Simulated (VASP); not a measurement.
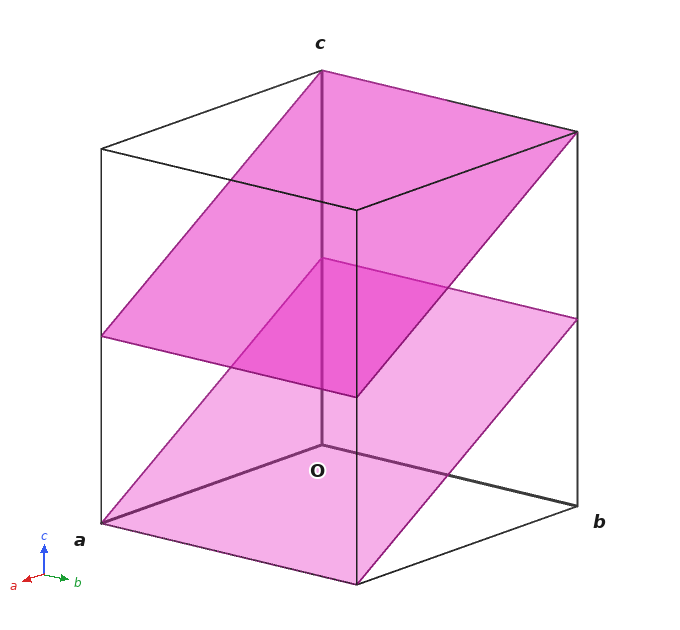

Crystal: TiSi, a cell listed in the Materials Project, as set up for an electronic-structure calculation. Every member of one family of equally spaced planes, hx + ky + lz = a whole number, that cuts the unit cell is shaded (one member passes through the origin O, touching the cell only at an edge or corner). Symmetry computed with spglib at a tolerance of 0.002 Å; standard conventional cell.

a = 3.799 Å, b = 3.613 Å, c = 4.279 Å, α = 90.00°, β = 90.00°, γ = 90.00°.

### Index the planes.

(1 0 2); the opposite sign names the same planes. The member next to the origin meets the axes a at 1, b never, c at 1/2.

### What is the spacing?

d = 1.864 Å.

Timing: the PBEsol single point behind this (2 atoms in its input) took 27 s of wall time on one MPI rank of Intel Xeon Platinum 8488C (Sapphire Rapids). The command was `mpirun -np 1 vasp_std > vasp.out`. The host was shared with other jobs.
